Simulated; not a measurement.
Consider MnMoN₂.

Space group P6_3/mmc; not relaxed (largest force 0.6 eV/Å); the calculation finds a residual pressure of about −12 GPa at this fixed cell; spin-polarised. Net moment 6.9 μB in the 8-atom cell of the calculation; other magnetic orders weren't tried. Another magnetic order may lie lower. The cell comes from a database of computed structures, not from a measurement.

Input file:

```
crystal:
  lattice:
    - [2.9249596777, 0.0, 0.0]
    - [-1.4624798388, 2.5330893859, 0.0]
    - [0.0, 0.0, 11.11290431]
  atoms:
    - { symbol: Mn, position: [0.0, 0.0, 0.0], spin: 4.0 }
    - { symbol: Mn, position: [0.0, 0.0, 0.5], spin: 4.0 }
    - { symbol: Mo, position: [0.0, 0.0, 0.75], spin: 1.0 }
    - { symbol: Mo, position: [0.0, 0.0, 0.25], spin: 1.0 }
    - { symbol: "N", position: [0.66666667, 0.33333333, 0.86657287] }
    - { symbol: "N", position: [0.33333333, 0.66666667, 0.36657287] }
    - { symbol: "N", position: [0.66666667, 0.33333333, 0.63342713] }
    - { symbol: "N", position: [0.33333333, 0.66666667, 0.13342713] }
magnetization:
  spin_polarized: true
basis:
  ecutwfc: 420
  fft_grid_basis: typed
kpoints:
  mp_grid: { grid: [12, 12, 4] }
hamiltonian:
  xc: pbe
  pseudopotentials: { kind: paw }
scf:
  occupations: { method: gaussian, width: 0.05 }
output:
  forces: true
  stress: true
  eigenvalues: true
  bader: true
  write_density: true
  volumetric_format: npy
  populations: true
  elf: true
```

Launched as:

```sh
dft run input.yaml --threads 2 --pin off --max-ram 4096MiB --backend cpu --events-out ev --progress --plain --runs-dir out
```

The picture shows the conventional cell (a = 2.92 Å, b = 2.92 Å, c = 11.11 Å, α = 90.00°, β = 90.00°, γ = 120.00°).

Computed with an electronic-structure code, DFT PBE, scalar-relativistic, plane waves, PAW.

What will a map of ρ − Σ ρ(atoms) show?

Answer. Mo–N (2.13 Å): Δρ is +0.05 e/Å³ at the midpoint (close to a masked core, so read it with care).
Mn–N (2.25 Å): Δρ is +0.014 e/Å³ at the midpoint, so little or no bond charge builds up halfway.
Mn–Mo (2.78 Å): Δρ is about zero at the midpoint.
Mn–Mn (2.92 Å): Δρ is −0.03 e/Å³ at the midpoint.
Over the whole cell, outside the masked cores, the largest gain lies at the edge of the masked core of N, and the largest loss lies at the edge of the masked core of Mo.
The rearranged charge, half the integral of |Δρ|, is about 0.25 e an atom.
Bader charges: Mn +1.15, Mo +1.59 and N −1.37 e.

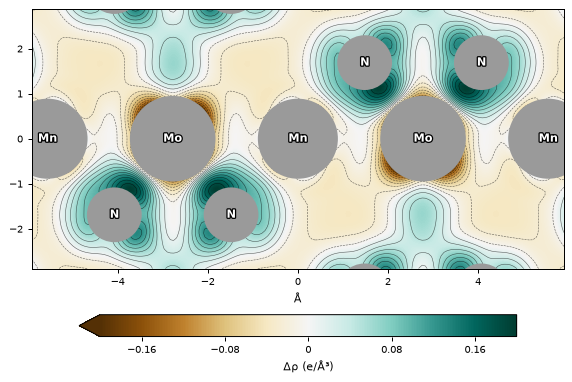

Computed deformation density: a map on the (110) plane of the conventional cell, with grey discs over the atomic cores.

Cores are masked to 0.9 Å (Mn), 1.0 Å (Mo) and 0.6 Å (N).

Core electrons are frozen (PAW), so the fields are smoothed inside the atomic spheres.

The SCF state may not be the lowest one: other magnetic or orbital orders weren't excluded.

The run behind this (8 atoms in its input) took 98 s of wall time on 2 threads of Arm Neoverse N1, with a peak memory of 0.65 GiB. The host was shared with other jobs. The program was a development build.
